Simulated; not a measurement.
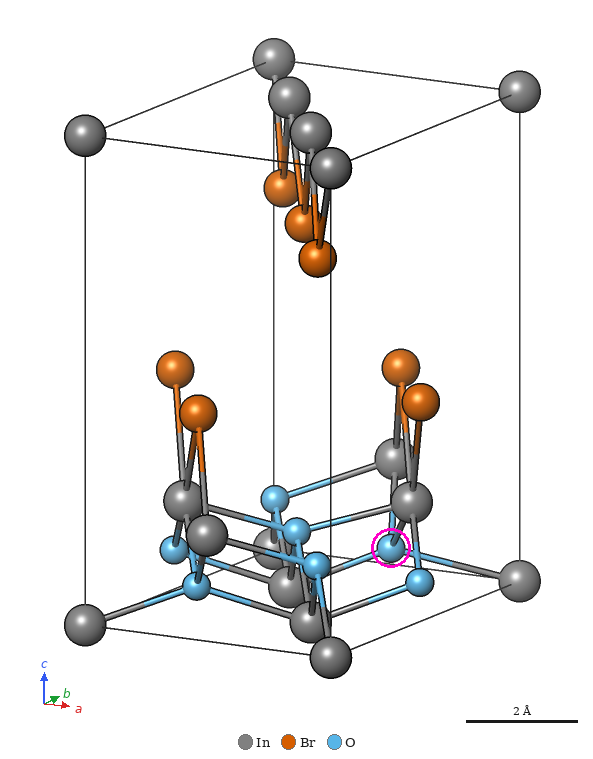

Structure drawing (ball-and-stick), viewed slightly off an axis. The unit cell is outlined; an atom on or near a face, edge or corner is repeated at each equivalent position.

Edges and angles: a = 5.54 Å, b = 8.47 Å, c = 9.03 Å, α = 90.00°, β = 90.00°, γ = 102.62°.

Sticks mark Br–In up to 3.39 Å, In–O up to 2.64 Å (cut-off distances).

The composition is InBrO.

### How many neighbours does Br have, and of what kind?

Each Br has two In in a bent arrangement at about 2.6 to 2.9 Å.

### Look at the ringed atom: what is it and what does it bond to?

It is an oxygen atom, bonded to four In at about 2.0 to 2.4 Å.

### Does the bonding give isolated units, chains, sheets or a framework?

The bonds build InBrO layers parallel to (001).

Origin of the cell: a structure listed in the Materials Project. The cell was then strained or its atoms displaced on purpose. It was the input of a calculation with the program.

At this level of theory the cell isn't at rest (force components up to 3.5 eV/Å), so its distances can differ from those at equilibrium, the more so the softer the solid.
